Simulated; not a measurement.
**What a change does: single-point calculation on BN**

System: BN (R3m, 2 atoms in the cell).
Method of the first run: Kohn-Sham DFT of a periodic cell, LDA, all-electron LAPW, scalar-relativistic, no spin polarisation.

The structure derives from a Materials Project entry. Text and figures count atoms from 1; the logs count them from 0 in places.

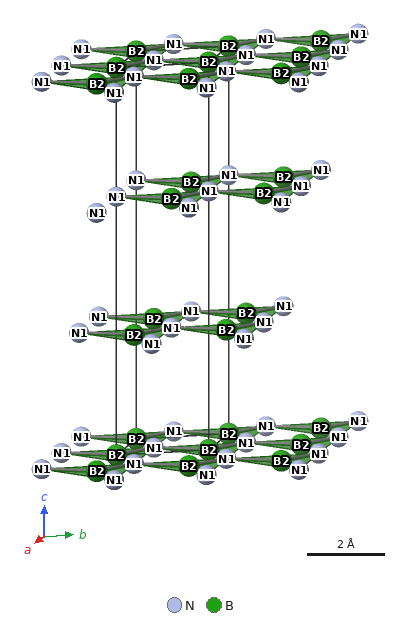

Figure 1. The structure as given in the input (polyhedral view of the cell 3 times as large as that of the calculation, set on its symmetry axes, repeated 2 × 2 × 1, seen slightly off an axis; polyhedra are completed across the faces of the cell; atoms are numbered from 1 in the order of the input). An atom can appear more than once, as a periodic image.

**Input file, the first run**
```yaml
crystal:
  lattice:
    - [1.2675858, 0.7318410028, 3.4173202092]
    - [-1.2675858, 0.7318410028, 3.4173202092]
    - [0.0, -1.4636820056, 3.4173202092]
  atoms:
    - { symbol: "N", position: [0.6672382, 0.6672382, 0.6672382] }
    - { symbol: B, position: [0.0003288, 0.0003288, 0.0003288] }
kpoints:
  mp_grid: { grid: [12, 12, 12] }
scf:
  occupations: { method: fermi_dirac, width: 0.05 }
hamiltonian:
  xc: lda
  pseudopotentials: { kind: all_electron, lapw: { basis_error: 0.001 } }
output:
  forces: true
  stress: true
  eigenvalues: true
```

Launched with:
```bash
dft run input.yaml --threads 1 --pin off --max-ram 3072MiB --backend cpu --events-out ev --progress --plain --runs-dir out
```

Hardware: 1 thread of Arm Neoverse N1, 112 GiB of memory available, shared host.

**Output, shortened to warnings, some set-up lines, iterations and results (the first run)**
```
Basis set: ecut = 512.8111424514382 eV, 517 PW (Γ), FFT grids on a1−a3, a2−a3, a3, exchange–correlation at level 2
Symmetry: 6 space group operations
k-points: 189 of 1728 (time reversal used)
Initial density: superposition of atomic densities (chi_scale 0.1, normalization cell, long waves kept (reshape's long-wave potential 0.00 eV rms))
[...]
SCF iter   1: F=—  HF=-2154.581001 eV  |F-HF|=—  |Δ(HF+E_count)|=         —  Δρ=1.48e-1  dr2=4.17e0  ethr=3.47e-2  ⟨swp⟩=2.0  Hψ=13444  notcnv=0
SCF iter   2: F=—  HF=-2153.023101 eV  |F-HF|=—  |Δ(HF+E_count)|=    1.56e0  Δρ=5.99e-2  dr2=4.24e-1  ethr=3.47e-2  ⟨swp⟩=3.0  Hψ=6175  notcnv=0
SCF iter   3: F=—  HF=-2152.810083 eV  |F-HF|=—  |Δ(HF+E_count)|=   2.13e-1  Δρ=2.25e-2  dr2=6.52e-2  ethr=3.53e-3  ⟨swp⟩=3.0  Hψ=5947  notcnv=0
SCF iter   4: F=—  HF=-2152.787595 eV  |F-HF|=—  |Δ(HF+E_count)|=         —  Δρ=4.50e-3  dr2=1.85e-3  ethr=1.55e-5  ⟨swp⟩=2.0  Hψ=9376  notcnv=0
SCF iter   5: F=—  HF=-2152.787218 eV  |F-HF|=—  |Δ(HF+E_count)|=   3.77e-4  Δρ=5.00e-4  dr2=2.16e-5  ethr=1.54e-5  ⟨swp⟩=2.7  Hψ=4425  notcnv=0
SCF iter   6: F=-2152.787217 eV  HF=-2152.787217 eV  |F-HF|=1.40e-8  |Δ(HF+E_count)|=   1.15e-6  Δρ=3.05e-5  dr2=7.50e-8  ethr=1.80e-7  ⟨swp⟩=3.0  Hψ=4650  notcnv=0
SCF 1 converged in 6 iterations: F = -2152.787217 eV  dr2 = 7.50e-8
SCF converged after 6 iterations
Free energy (F): -2152.787217 eV
Harris-Foulkes:  -2152.787217 eV  (|F-HF|=1.40e-8)
Internal energy: -2152.787217 eV  (E = F + TS)
E sigma→0 (E₀):  -2152.787217 eV
Fermi energy:    6.181828 eV
--- Per-component energies (eV) ---
  E_band       = -1088.113239
  E_kinetic    = 2136.350127
  E_xc         = -281.461372
  E_electrostatic = -4007.675972  (all electrons and nuclei)
  E_smearing   = -0.000000  (= −TS)
  E_closure    = 0.000000  (closes the sum)
  E_atoms      = -2133.513677  (free atoms, spherical and without spin; not in F)
  Σ components = -2152.787217   (vs F -2152.787217, Δ=0.00e0)
  Basis errors (estimates in eV, not in F): energy 6.1e-4 per atom: plane waves 5.8e-4 (3.7e-4 summed), levels above the bands 8.8e-107, relativity 1.1e-8, radial functions 2.7e-5, core shells 0.0e0; eigenvalues (radial functions only) 4.6e-6; not estimated: angular momenta, meshes, grids; target …
--- Forces (eV/Å), atoms counted from 1 ---
  atom   1  N     -0.00000000    -0.00000000    -0.00497767
  atom   2  B      0.00000000     0.00000000     0.00495249
  max |Σ_I F_I| component: 2.52e-5 eV/Å
--- Stress (GPa, compression-positive) ---
      -18.420699      -0.000000       0.000000
       -0.000000     -18.420699      -0.000000
        0.000000      -0.000000      -1.118191
  P = ⅓ Tr σ = -12.6532 GPa (-126.532 kbar)
```

The second run used a changed input.

**The two runs side by side**

| quantity | the first run | the second run |
| --- | --- | --- |
| outcome | converged | converged |
| free energy per atom (eV) | −1076.3936 | −1080.0920 |
| gap on the mesh (eV) | 4.05 | 4.14 |
| pressure (GPa) | −12.65 | −8.11 |
| largest force (eV/Å) | 0.005 | 0.005 |
| SCF iterations | 6 | 6 |
| irreducible k-points | 189 | 189 |
| plane waves at Γ | 517 | 517 |
| wall time (shared host) | 58 s | 64 s |

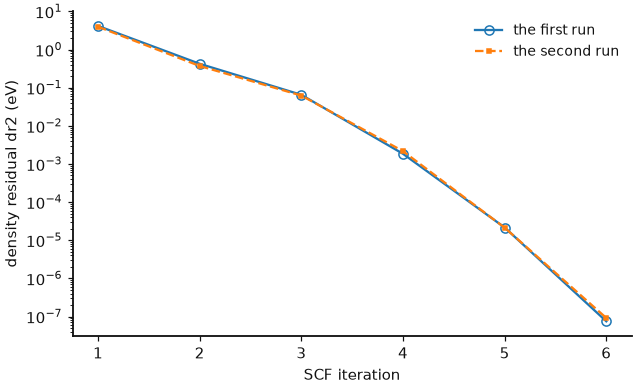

Figure 2. Convergence of the two runs: density residual dr2 against the SCF iteration. The first run takes 6 iterations in all, and the second run takes 6.

What was changed in the input?

The change (lines with − go, lines with + come):
```diff
-  xc: lda
+  xc: pbesol
```

The total energies belong to different methods, so their difference says nothing on which is more stable or more accurate. The gap on the mesh goes from 4.05 to 4.14 eV. The pressure goes from −12.65 to −8.11 GPa. The functional changes from LDA to PBEsol. Along LDA, PBEsol, PBE and RPBE the binding weakens and the preferred volume grows, so the same cell is under more pressure with the later ones. The number of SCF iterations is the same.

**Output, shortened to warnings, some set-up lines, iterations and results (the second run)**
```
Basis set: ecut = 510.6643172754633 eV, 517 PW (Γ), FFT grids on a1−a3, a2−a3, a3, exchange–correlation at level 2
Symmetry: 6 space group operations
k-points: 189 of 1728 (time reversal used)
Initial density: superposition of atomic densities (chi_scale 0.1, normalization cell, long waves kept (reshape's long-wave potential 0.00 eV rms))
[...]
SCF iter   1: F=—  HF=-2161.837835 eV  |F-HF|=—  |Δ(HF+E_count)|=         —  Δρ=1.44e-1  dr2=3.97e0  ethr=3.31e-2  ⟨swp⟩=2.0  Hψ=13441  notcnv=0
SCF iter   2: F=—  HF=-2160.378413 eV  |F-HF|=—  |Δ(HF+E_count)|=    1.46e0  Δρ=5.66e-2  dr2=3.72e-1  ethr=3.09e-3  ⟨swp⟩=2.0  Hψ=10352  notcnv=0
SCF iter   3: F=—  HF=-2160.200228 eV  |F-HF|=—  |Δ(HF+E_count)|=   1.78e-1  Δρ=2.20e-2  dr2=6.23e-2  ethr=3.09e-3  ⟨swp⟩=3.0  Hψ=5877  notcnv=0
SCF iter   4: F=—  HF=-2160.184111 eV  |F-HF|=—  |Δ(HF+E_count)|=         —  Δρ=4.64e-3  dr2=2.17e-3  ethr=5.19e-4  ⟨swp⟩=3.0  Hψ=5555  notcnv=0
SCF iter   5: F=—  HF=-2160.184072 eV  |F-HF|=—  |Δ(HF+E_count)|=   3.93e-5  Δρ=4.85e-4  dr2=2.14e-5  ethr=1.81e-5  ⟨swp⟩=3.0  Hψ=4686  notcnv=0
SCF iter   6: F=-2160.184079 eV  HF=-2160.184079 eV  |F-HF|=9.10e-8  |Δ(HF+E_count)|=   7.22e-6  Δρ=3.40e-5  dr2=9.17e-8  ethr=1.78e-7  ⟨swp⟩=3.0  Hψ=4727  notcnv=0
SCF 1 converged in 6 iterations: F = -2160.184079 eV  dr2 = 9.17e-8
SCF converged after 6 iterations
Free energy (F): -2160.184079 eV
Harris-Foulkes:  -2160.184079 eV  (|F-HF|=9.10e-8)
Internal energy: -2160.184079 eV  (E = F + TS)
E sigma→0 (E₀):  -2160.184079 eV
Fermi energy:    6.425134 eV
--- Per-component energies (eV) ---
  E_band       = -1091.874517
  E_kinetic    = 2149.236741
  E_xc         = -289.497769
  E_electrostatic = -4019.923051  (all electrons and nuclei)
  E_smearing   = -0.000000  (= −TS)
  E_closure    = 0.000000  (closes the sum)
  E_atoms      = -2141.847337  (free atoms, spherical and without spin; not in F)
  Σ components = -2160.184079   (vs F -2160.184079, Δ=0.00e0)
  Basis errors (estimates in eV, not in F): energy 6.2e-4 per atom: plane waves 6.0e-4 (3.9e-4 summed), levels above the bands 8.0e-106, relativity 1.5e-8, radial functions 2.7e-5, core shells 0.0e0; eigenvalues (radial functions only) 4.7e-6; not estimated: angular momenta, meshes, grids; target …
--- Forces (eV/Å), atoms counted from 1 ---
  atom   1  N     -0.00000000    -0.00000000    -0.00539747
  atom   2  B      0.00000000     0.00000000     0.00536315
  max |Σ_I F_I| component: 3.43e-5 eV/Å
--- Stress (GPa, compression-positive) ---
      -12.295730      -0.000000       0.000000
       -0.000000     -12.295730      -0.000000
        0.000000      -0.000000       0.252069
  P = ⅓ Tr σ = -8.1131 GPa (-81.131 kbar)
```
